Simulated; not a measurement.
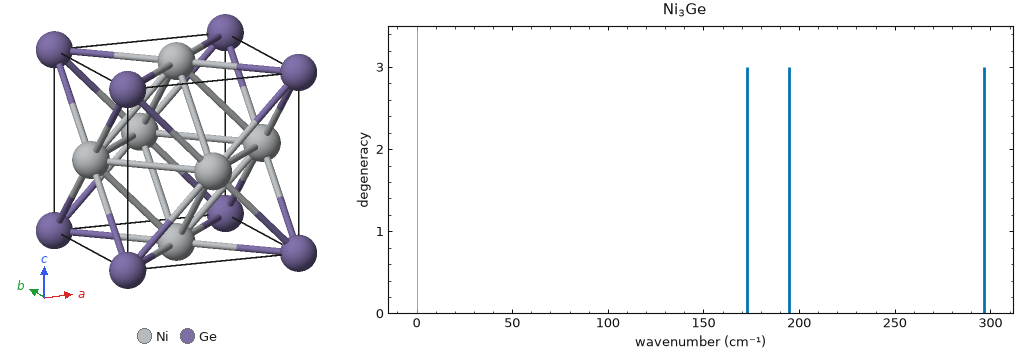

Caption: Zone-centre optical phonon frequencies (the three acoustic modes are left out) for Ni₃Ge, space group Pm-3m (No. 221). The conventional cell is drawn beside the plot.

No frequency is imaginary, so the structure is stable to these displacements (zone-boundary modes weren't tested here). The highest mode lies at 296.9 cm⁻¹. The optical modes lie at 172.9 (×3), 194.8 (×3), 296.9 (×3) cm⁻¹.

How it was computed, with an electronic-structure code: harmonic phonon frequencies at the zone centre with atoms at rest in the given cell, without the long-range term of polar modes, the three translations left out, imaginary frequencies are negative; plane waves with PAW datasets, Γ-centred k mesh. Level: PBEsol, no spin polarisation.

- wave cutoff: 420 eV
- k mesh: 12×12×12
- occupations: Fermi–Dirac
- smearing width: 0.15 eV
- pressure: 0 GPa
- phonon method: linear response

Structure:
```cif
data_structure
_symmetry_space_group_name_H-M 'P 1'
_symmetry_Int_Tables_number 1
_cell_length_a 3.5270
_cell_length_b 3.5270
_cell_length_c 3.5270
_cell_angle_alpha 90.000
_cell_angle_beta 90.000
_cell_angle_gamma 90.000
_cell_volume 43.87
loop_
_atom_site_label
_atom_site_type_symbol
_atom_site_fract_x
_atom_site_fract_y
_atom_site_fract_z
_atom_site_occupancy
Ni1 Ni 0.50000 0.00000 0.50000 1
Ni2 Ni 0.00000 0.50000 0.50000 1
Ni3 Ni 0.50000 0.50000 0.00000 1
Ge1 Ge 0.00000 0.00000 0.00000 1
```

Caveats: metal sensitive to the k mesh; no spin polarisation, a magnetic state may lie lower.

Time and hardware: a run of the PBEsol phonon calculation behind this took 2.3 min of wall time on 2 threads of Arm Neoverse V1, with a peak memory of 2.2 GiB. The command was `dft run input.yaml --threads 2 --pin off --max-ram 6144MiB --backend cpu --events-out ev --progress --plain --runs-dir out`. The host was shared, and the program was a development build.
